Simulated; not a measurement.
Li₂O

```
CELL_PARAMETERS angstrom
0.00000 0.00000 -4.62582
4.62582 0.00000 0.00000
0.00000 -2.31291 2.31291
ATOMIC_POSITIONS crystal
Li 0.55175 0.25000 0.55750
Li 0.05175 0.75000 0.55750
Li 0.55175 0.75000 0.55750
Li 0.05175 0.25000 0.55750
O 0.95510 0.00000 0.95011
O 0.45510 0.50000 0.95011
```

Space group Cm; not relaxed (largest force 1.9 eV/Å); computed pressure about 5 GPa in this cell.

Computed with DFT PBE, scalar-relativistic, plane waves, PAW.

Q: What will maps of the valence pseudo-density and electron localisation function show?

A: Li–O (2.00 Å): the density is about 0.36 e/Å³ at the midpoint; the ELF peaks at about 0.85 in the valence shell of O, 0.6 Å from its nucleus, and falls to about 0.05 next to Li: a largely ionic contact.

Q: Does the calculation make it a metal, or give it a gap?

A: It is gapped, with a Kohn–Sham gap of 4.8 eV on the k-point mesh, an upper bound to the gap of this method.

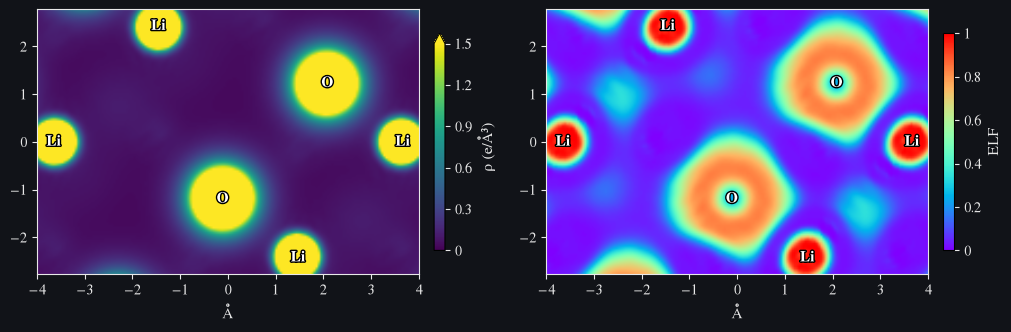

Computed valence pseudo-density and electron localisation function on the (111) plane of the conventional cell, in this order. Atoms just off the plane (Li, 0.7 Å away) can leave unmarked features too.

Core electrons are frozen (PAW), and the valence fields are smoothed inside the atomic spheres.

Cost: the PBE single point behind this (3 atoms in its input) took 4.8 s on one thread of Arm Neoverse V2. Launch command: `dft run input.yaml --threads 1 --pin off --max-ram 2048MiB --backend cpu --events-out ev --progress --plain --runs-dir out`. The host was shared with other jobs. The program was a development build.
